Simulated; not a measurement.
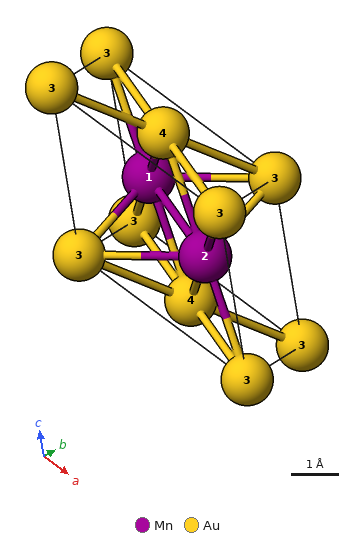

Figure 1. The structure as given in the input (ball-and-stick view of the reduced cell, seen slightly off an axis; atoms are numbered from 1 in the order of the input).

# Single-point calculation, with input and output: MnAu

- system: MnAu (4 atoms in the cell)
- method: DFT, LDA, PAW with the program's default frozen-core files, scalar-relativistic, spin-polarised

The structure derives from a Materials Project entry. It belongs to a series of runs on one base structure; here: moments start +-; collinear moments without spin-orbit coupling, PAW files. Figures and captions count atoms from 1; the log counts them from 0 in places.

**Output**
```
Engine: dft, aarch64-unknown-linux-gnu
Pseudopotentials: kind: paw
Pseudopotential: Mn, paw, valence charge 15, recommended cutoff 420 eV (normal), Mn.paw
Pseudopotential: Au, paw, valence charge 19, recommended cutoff 420 eV (normal), Au.paw
Functional definition: SPW92
  exchange = slater_x
  correlation = pw_c
Crystal: 4 atoms, lattice volume = 67.309 Å³
Basis set: ecut = 420 eV, 1331 PW (Γ)
Bands: 46, of which v1, the nominal top of the filled ones, is band 34 counted from 1 (33 counted from 0)
Symmetry: 16 space group operations
Space group: I4/mmm (ITA 139), of the structure as read, at distance tolerance 4.1e-5 Å
Magnetic group: BNS 139.540 (UNI 1200), of the structure as read, at distance tolerance 4.1e-5 Å
k-points: 59 of 512
Non-local potential: Mn, projectors of the file, l = 0: 3, l = 1: 2, l = 2: 3, l = 3: 1
Non-local potential: Au, projectors of the file, l = 0: 3, l = 1: 2, l = 2: 2, l = 3: 1
PAW form: soft (Blöchl's): semilocal exchange-correlation on the pseudo side does not see the compensation charge
PAW frozen core: Mn, regenerated for the run's functional, and the local potential with it (the file was generated under x = pbe(κ = 0.804, μ = 0.2195149727645171), c = pbe(β = 0.06672455060314922))
PAW frozen core: Au, regenerated for the run's functional, and the local potential with it (the file was generated under x = pbe(κ = 0.804, μ = 0.2195149727645171), c = pbe(β = 0.06672455060314922))
PAW one-centre angular grid: Mn, 590 points (default); XC on 64 Gauss nodes
PAW one-centre angular grid: Au, 590 points (default); XC on 64 Gauss nodes
Initial density: superposition of atomic densities (chi_scale 0.1, normalization cell, long waves kept (reshape's long-wave potential 0.00 eV rms))
Starting moments: Σ|m| = 8 μB on 2 of 4 sites
Starting magnetic order: antiferromagnet; a translation exchanges its spin sublattices: spin-degenerate at every k-point
Initial wavefunctions: pseudopotential atomic-orbital guess
Functional: x = slater, c = lda
SCF iter   1: F=—  HF=-33452.720525 eV  |F-HF|=—  |Δ(HF+E_count)|=         —  Δρ=4.35e-1 (↑4.35e-1 ↓4.35e-1)  dr2=5.65e2  dr2_m=2.59e1  M=0.000 μB ∫|m|=0.969 μB  β_m=0.30  ethr=3.10e-3  ⟨swp⟩=4.7  Hψ=8995  notcnv=0  defer=7
preconditioner: auto → Kerker (q_TF=auto, 2.733 Å⁻¹)  [metal: Δε(μ)=0.013 eV  Ē_g=8.682 eV  σ=0.025 eV  W_gap=0.13  n_scr=14 (ndim 8)  ℏωp=27.2 eV  f_vac=0.000  D(μ)=5.05/eV (n_scr^D=58)]
spin=Collinear: Kerker preconditioning applied to the charge; magnetization (m = ρ↑ − ρ↓) channel mixes plain (no charge-response kernel on spin).
SCF iter   2: F=—  HF=-33419.360530 eV  |F-HF|=—  |Δ(HF+E_count)|=    3.34e1  Δρ=1.67e-1 (↑1.67e-1 ↓1.67e-1)  dr2=4.75e1  dr2_m=2.20e0  M=0.000 μB ∫|m|=6.615 μB  β_m=0.30  ethr=3.10e-3  ⟨swp⟩=4.1  Hψ=7196  notcnv=0  defer=246
SCF iter   3: F=—  HF=-33411.799773 eV  |F-HF|=—  |Δ(HF+E_count)|=    7.56e0  Δρ=5.36e-2 (↑5.36e-2 ↓5.36e-2)  dr2=4.49e0  dr2_m=4.40e-2  M=0.000 μB ∫|m|=7.784 μB  β_m=0.30  ethr=3.10e-3  ⟨swp⟩=4.0  Hψ=6257  notcnv=0  defer=284
Mixer restart at iter 3: flushing history
spin-set hold released at iteration 3 (the charge has settled, or the pull on large starting moments outlasts its swing): the magnetisation degrees of freedom join the quasi-Newton model from the next iteration; the mixer history was flushed
SCF iter   4: F=—  HF=-33411.149144 eV  |F-HF|=—  |Δ(HF+E_count)|=   6.51e-1  Δρ=2.12e-2 (↑2.12e-2 ↓2.12e-2)  dr2=3.13e-1  dr2_m=1.52e-1  M=0.000 μB ∫|m|=7.891 μB  β_m=0.35  ethr=3.10e-3  ⟨swp⟩=3.0  Hψ=5230  notcnv=0  defer=281
SCF iter   5: F=—  HF=-33411.237962 eV  |F-HF|=—  |Δ(HF+E_count)|=   8.88e-2  Δρ=1.50e-2 (↑1.50e-2 ↓1.50e-2)  dr2=1.03e-1  dr2_m=9.92e-2  M=0.000 μB ∫|m|=7.979 μB  β_m=0.67  ethr=4.60e-4  ⟨swp⟩=2.7  Hψ=4055  notcnv=0  defer=272
SCF iter   6: F=—  HF=-33411.340757 eV  |F-HF|=—  |Δ(HF+E_count)|=   1.03e-1  Δρ=2.39e-3 (↑2.39e-3 ↓2.39e-3)  dr2=8.12e-3  dr2_m=1.69e-3  M=0.000 μB ∫|m|=8.156 μB  β_m=0.75  ethr=1.52e-4  ⟨swp⟩=3.0  Hψ=5238  notcnv=0  defer=272
SCF iter   7: F=—  HF=-33411.340054 eV  |F-HF|=—  |Δ(HF+E_count)|=   7.03e-4  Δρ=1.23e-3 (↑1.23e-3 ↓1.23e-3)  dr2=1.56e-3  dr2_m=3.55e-4  M=0.000 μB ∫|m|=8.160 μB  β_m=0.84  ethr=1.19e-5  ⟨swp⟩=2.2  Hψ=5103  notcnv=0  defer=272
SCF iter   8: F=—  HF=-33411.340384 eV  |F-HF|=—  |Δ(HF+E_count)|=   3.30e-4  Δρ=7.44e-4 (↑7.44e-4 ↓7.44e-4)  dr2=1.06e-3  dr2_m=6.61e-5  M=0.000 μB ∫|m|=8.161 μB  β_m=0.92  ethr=2.29e-6  ⟨swp⟩=2.0  Hψ=3540  notcnv=0  defer=272
SCF iter   9: F=—  HF=-33411.340250 eV  |F-HF|=—  |Δ(HF+E_count)|=   1.34e-4  Δρ=1.05e-4 (↑1.05e-4 ↓1.05e-4)  dr2=3.47e-6  dr2_m=6.16e-6  M=0.000 μB ∫|m|=8.165 μB  β_m=0.96  ethr=1.55e-6  ⟨swp⟩=2.0  Hψ=3218  notcnv=0  defer=272
SCF iter  10: F=—  HF=-33411.340249 eV  |F-HF|=—  |Δ(HF+E_count)|=   1.33e-6  Δρ=1.33e-5 (↑1.33e-5 ↓1.33e-5)  dr2=4.86e-7  dr2_m=3.57e-9  M=0.000 μB ∫|m|=8.166 μB  β_m=0.98  ethr=5.11e-9  ⟨swp⟩=2.4  Hψ=3648  notcnv=0  defer=272
SCF iter  11: F=-33411.340249 eV  HF=-33411.340249 eV  |F-HF|=1.30e-8  |Δ(HF+E_count)|=   7.42e-8  Δρ=2.14e-6 (↑2.14e-6 ↓2.14e-6)  dr2=1.92e-8  dr2_m=2.64e-10  M=0.000 μB ∫|m|=8.166 μB  ethr=1.47e-10  ⟨swp⟩=13.5  Hψ=19929  notcnv=0
SCF 1 converged in 11 iterations: F = -33411.340249 eV  dr2 = 1.92e-8
  greatest PAW one-centre occupation: 1.003 electrons in one spin orbital (limit 2), on the Mn atom at site 1 (counted from 0), in its partial waves of l = 1
```

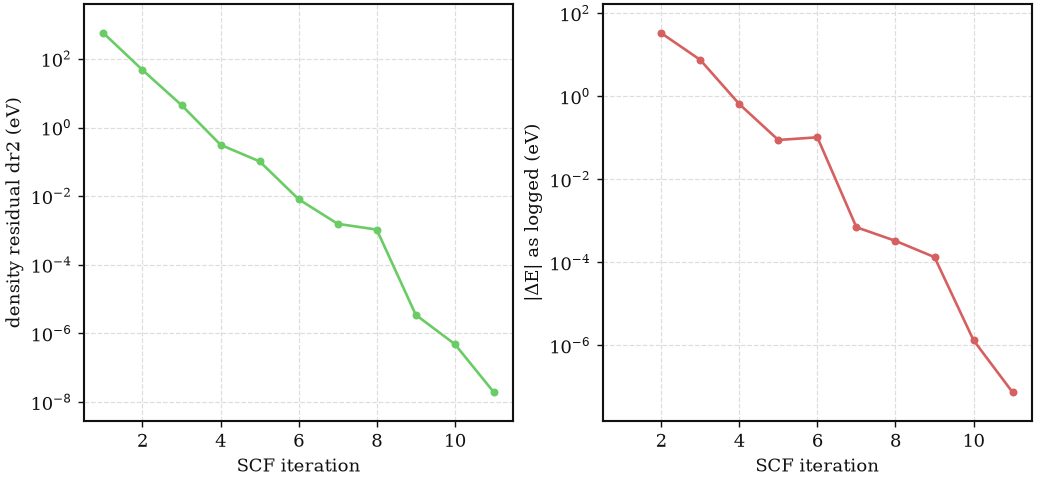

Figure 2. Convergence of the self-consistent field: density residual dr2 and size of the energy change against the SCF iteration. The residual falls at every step.

```
SCF converged after 11 iterations
Magnetization: 0.0000 μB (34.0000 up, 34.0000 down)
Absolute magnetization: 8.1889 μB (∫|ρ↑−ρ↓|, with the PAW one-centre terms)
Spin contamination: 4.1407 ħ² per cell (⟨S²⟩ above its minimum at these occupations)
Per-site moments (μB) at R_I (Å): [(3.8590785687509808, 1.1537310003580281), (-3.8590785687509808, 1.1537310003580281), (1.6305669258297235e-16, 1.1537310003580281), (-1.6305669258297218e-16, 1.1537310003580281)]
Free energy (F): -33411.340249 eV
Harris-Foulkes:  -33411.340249 eV  (|F-HF|=1.30e-8)
Internal energy: -33411.334888 eV  (E = F + TS)
E sigma→0 (E₀):  -33411.337568 eV
Entropy (-TS):   -0.005361 eV (-1.340 meV/atom)
Fermi energy:    16.546901 eV
--- Per-component energies (eV) ---
  E_band       = -1010.807851
  E_kinetic    = 1806.825423
  E_local      = -7529.171584  (includes V_loc(G=0)·N_el)
  E_nonlocal   = 663.340776
  E_hartree    = 3111.833030
  E_xc         = -674.666891
  E_vxc        = -834.683361  (∫ρ·V_xc dr)
  E_paw        = -21337.420272  (= ΣΔE_a)
  E_vpaw       = -1340.788058  (= ΣTr[D̂ρ^β])
  E_aug_tail   = 0.002666  (compensation charges beyond the density's cutoff)
  E_ewald      = -9453.891377
  E_core_change = 1.813341  (= ΣΔE_core)
  E_smearing   = -0.005361  (= −TS)
  E_closure    = -0.000000  (closes the sum)
  Σ components = -33411.340249   (vs F -33411.340249, Δ=0.00e0)
--- Forces (eV/Å), atoms counted from 1 ---
  atom   1  Mn     0.00000000     0.00000000     0.00000000
  atom   2  Mn     0.00000000     0.00000000     0.00000000
  atom   3  Au     0.00000000     0.00000000     0.00000000
  atom   4  Au     0.00000000     0.00000000     0.00000000
  max |Σ_I F_I| component: 4.46e-28 eV/Å
--- Stress (GPa, compression-positive) ---
      -14.446534       0.000000       0.000000
       -0.000000     -14.446534       0.000000
        0.000000       0.000000     -14.525888
  P = ⅓ Tr σ = -14.4730 GPa (-144.730 kbar)
--- Band table (eV; the first three rows and the last of 118) ---
  k-point 0 ↑: bands = ["-89.4477", "-89.4458", "-64.0484", "-60.0614", "-40.7500", "-40.7500", "-40.7456", "-40.7309", "-40.7212", "-40.7212", "-33.1435", "-33.1411", "-33.1411", "-29.2609", "-29.2609", "-29.2559", "7.6558", "10.6319", "10.6491", "10.9337", "11.0285", "11.0285", "12.4067", "12.4067", "12.5628", "13.5967", "13.7398", "13.7607", "13.7990", "13.7990", "14.4777", "14.5547", "17.1026", "17.1229", "17.1229", "17.8707", "17.8758", "19.5877", "22.1859", "22.5768", "22.7061", "22.7061", "22.9433", "23.1587", "23.1587", "23.8572"]
  k-point 1 ↑: bands = ["-89.4477", "-89.4459", "-64.0484", "-60.0614", "-40.7503", "-40.7503", "-40.7426", "-40.7338", "-40.7210", "-40.7210", "-33.1436", "-33.1410", "-33.1410", "-29.2609", "-29.2609", "-29.2560", "7.9052", "10.7051", "10.7621", "10.8346", "11.1008", "11.1008", "12.3916", "12.3916", "12.4819", "12.8961", "13.7558", "13.8506", "13.8506", "14.1318", "14.4066", "14.5565", "16.9363", "16.9363", "16.9416", "17.7714", "17.8299", "19.8037", "20.8264", "21.2696", "21.2696", "22.4469", "23.7899", "23.7971", "23.7971", "24.7990"]
  k-point 2 ↑: bands = ["-89.4475", "-89.4460", "-64.0484", "-60.0614", "-40.7511", "-40.7511", "-40.7409", "-40.7354", "-40.7203", "-40.7203", "-33.1439", "-33.1409", "-33.1409", "-29.2607", "-29.2607", "-29.2563", "8.5978", "10.5592", "10.8980", "11.1239", "11.2759", "11.2759", "11.6569", "12.3400", "12.3400", "12.8190", "13.7441", "14.0439", "14.0439", "14.2158", "14.2364", "14.5468", "16.5649", "16.5649", "16.6940", "17.2388", "17.7342", "18.8534", "19.6261", "19.6261", "20.0877", "22.3205", "25.2363", "25.2363", "26.0297", "26.4426"]
  k-point 58 ↓: bands = ["-89.4468", "-89.4468", "-64.0484", "-60.0614", "-40.7540", "-40.7538", "-40.7385", "-40.7385", "-40.7176", "-40.7176", "-33.1432", "-33.1413", "-33.1413", "-29.2612", "-29.2612", "-29.2557", "10.4805", "10.4805", "10.7328", "10.8059", "11.9306", "11.9306", "11.9846", "11.9846", "12.0664", "12.4081", "13.5508", "13.7766", "14.1401", "14.1401", "14.7825", "14.8606", "15.0435", "15.1254", "15.1254", "17.5033", "17.5033", "17.7509", "17.8335", "18.1676", "22.9524", "22.9524", "24.2684", "24.6077", "29.8380", "29.9211"]
```

**File v_z.tsv**
```
# z_ang	v_es[eV]	v_tot_up[eV]	v_tot_dn[eV]
# format = dft-planar-average/11
# xc	lda
# density_cutoff_ev	1680
# datasets	Mn=:simpson_from_first_knot:soft:shift=-2089392	Au=:simpson_from_first_knot:soft:shift=-2212237
# lattice	3.188725000	-3.188725000	0.000000000
# lattice	3.188725000	3.188725000	0.000000000
# lattice	3.188725000	0.000000000	3.309863000
# sites	4
# site	25	4.783087500	-1.594362500	1.654931500
# site	25	4.783087500	1.594362500	1.654931500
# site	79	0.000000000	0.000000000	0.000000000
# site	79	3.188725000	0.000000000	0.000000000
0.000000	5.253504e0	-8.740454e0	-8.740454e0
0.143625	5.389236e0	-8.539590e0	-8.539590e0
0.287250	5.804296e0	-7.933275e0	-7.933275e0
0.430874	6.512016e0	-6.921767e0	-6.921767e0
0.574499	7.513986e0	-5.528971e0	-5.528971e0
0.718124	8.773814e0	-3.830076e0	-3.830076e0
0.861749	1.017548e1	-1.990745e0	-1.990745e0
1.005374	1.147832e1	-3.042876e-1	-3.042876e-1
1.148998	1.230962e1	8.122267e-1	8.122267e-1
1.292623	1.240071e1	1.064099e0	1.064099e0
1.436248	1.176835e1	4.659361e-1	4.659361e-1
1.579873	1.069556e1	-6.781499e-1	-6.781499e-1
1.723498	9.524171e0	-1.989823e0	-1.989823e0
1.867123	8.474058e0	-3.208045e0	-3.208045e0
2.010747	7.666178e0	-4.172323e0	-4.172323e0
2.154372	7.161406e0	-4.787241e0	-4.787241e0
2.297997	6.990411e0	-4.997858e0	-4.997858e0
2.441622	7.161406e0	-4.787241e0	-4.787241e0
2.585247	7.666178e0	-4.172323e0	-4.172323e0
2.728871	8.474058e0	-3.208045e0	-3.208045e0
2.872496	9.524171e0	-1.989823e0	-1.989823e0
3.016121	1.069556e1	-6.781499e-1	-6.781499e-1
3.159746	1.176835e1	4.659361e-1	4.659361e-1
3.303371	1.240071e1	1.064099e0	1.064099e0
3.446995	1.230962e1	8.122267e-1	8.122267e-1
3.590620	1.147832e1	-3.042876e-1	-3.042876e-1
3.734245	1.017548e1	-1.990745e0	-1.990745e0
3.877870	8.773814e0	-3.830076e0	-3.830076e0
4.021495	7.513986e0	-5.528971e0	-5.528971e0
4.165119	6.512016e0	-6.921767e0	-6.921767e0
4.308744	5.804296e0	-7.933275e0	-7.933275e0
4.452369	5.389236e0	-8.539590e0	-8.539590e0
```

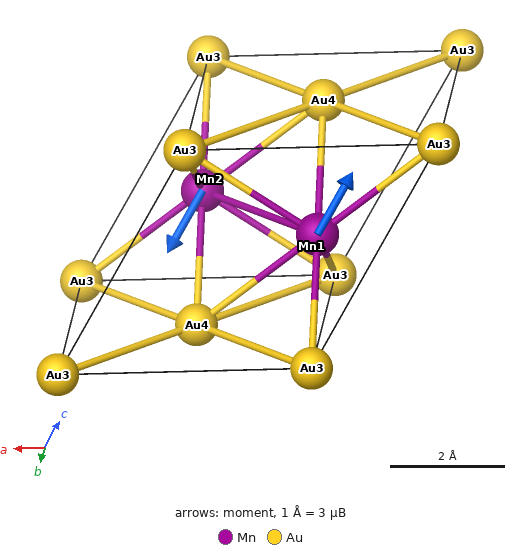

Figure 3. Magnetic moments of the sites as blue arrows (ball-and-stick view of the reduced cell, seen at an oblique angle; atoms are numbered from 1 in the order of the input); small moments hardly show. The run is collinear, so the axis drawn is arbitrary. Site moments: Mn1 (3.86 μB); Mn2 (−3.86 μB). They are counted near the atoms and needn't add up to the moment of the cell.

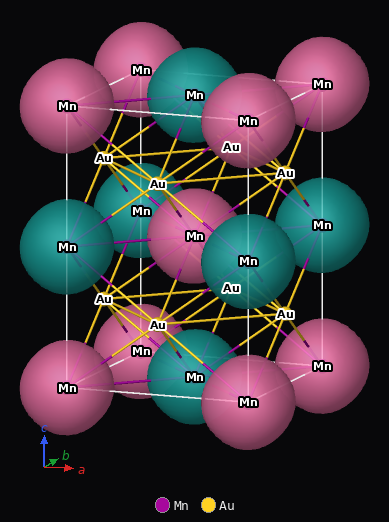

Figure 4. Isosurfaces of the magnetisation density (up minus down) at +0.1 (teal) and −0.1 e/Å³ (pink), seen slightly off an axis. Sticks mark near contacts. The outline is the cell set on symmetry axes of the magnetic structure. The cell of the calculation (4 atoms) carries 0.0 μB net. The fields are those of the smooth PAW valence density.

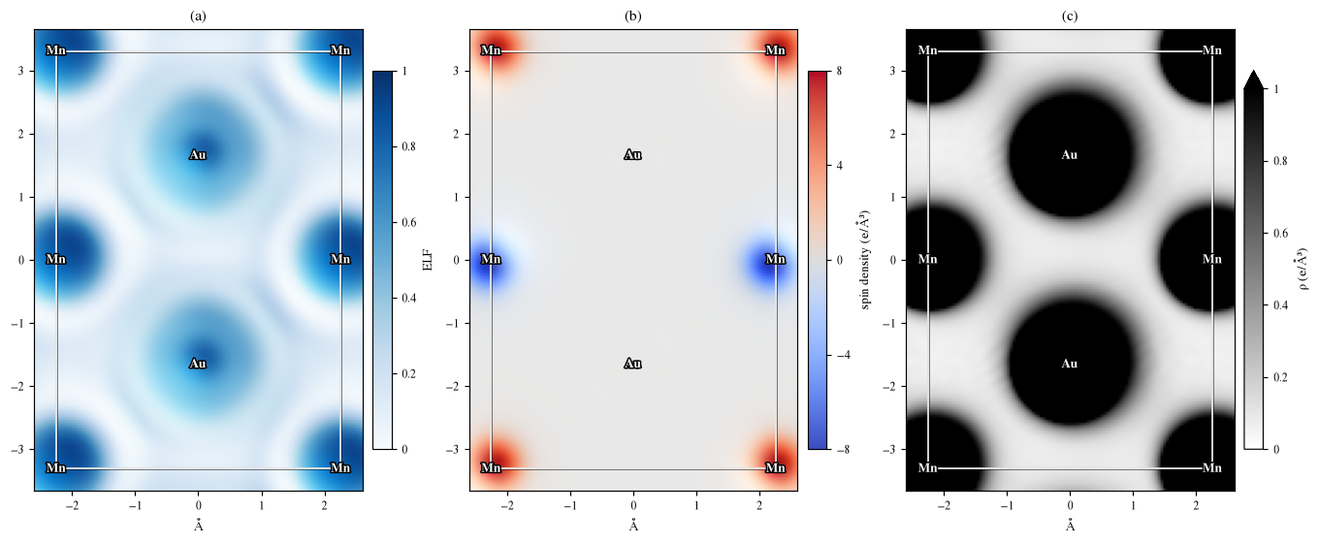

Figure 5. (a) electron localisation function; (b) spin density (up minus down); (c) valence pseudo-density on the (100) plane of the conventional cell of the magnetic structure. Atoms in the plane: Mn and Au. Mn–Au (2.80 Å): ρ is about 0.28 e/Å³ halfway; the ELF is about 0.30 at the midpoint (no localised pair between them). Away from the nuclei the density in this plane falls to 0.11 e/Å³ at its lowest. The strong features right at Mn and Au lie inside the PAW spheres (semicore, d or f shells) and say nothing about bonding. The cell of the calculation (4 atoms) carries 0.0 μB net.

This output came from the following input.

**The input**
```yaml
crystal:
  lattice:
    - [3.188725, -3.188725, 0.0]
    - [3.188725, 3.188725, 0.0]
    - [3.188725, 0.0, 3.309863]
  atoms:
    - { symbol: Mn, position: [0.75, 0.25, 0.5], spin: 4.0 }
    - { symbol: Mn, position: [0.25, 0.75, 0.5], spin: -4.0 }
    - { symbol: Au, position: [0.0, 0.0, 0.0] }
    - { symbol: Au, position: [0.5, 0.5, 0.0] }
magnetization:
  spin_polarized: true
kpoints:
  mp_grid: { grid: [8, 8, 8] }
scf:
  occupations: { method: fermi_dirac, width: 0.025 }
  lower_state_search: "off"
hamiltonian:
  xc: lda
  pseudopotentials: { kind: paw }
output:
  forces: true
  stress: true
  eigenvalues: true
  write_density: true
  write_potential: true
  elf: true
  volumetric_format: npy
```

Launch command:
```bash
dft run input.yaml --threads 2 --pin off --max-ram 6144MiB --backend cpu --events-out ev --progress --plain --runs-dir out
```

**Results in brief**

- outcome: converged
- space group (tolerance 0.01 Å): P4/mmm (123)
- electrons treated: 68
- free energy: −33411.3402 eV
- Fermi energy: 16.547 eV
- net moment of the cell: 0.00 μB
- integrated absolute moment: 8.19 μB
- pressure: −14.47 GPa
- largest force (length of the vector): under 0.001 eV/Å
- hardware: 2 threads of Arm Neoverse V1, 24 GiB of memory available, shared host
- wall time: 9.9 s (CPU time 19 s)
- peak memory: 0.52 GiB

**Remarks**

Spin–orbit coupling is left out, which matters for Au. The cell is under a tension of 14.5 GPa at this level, so it is not at its volume of zero pressure.
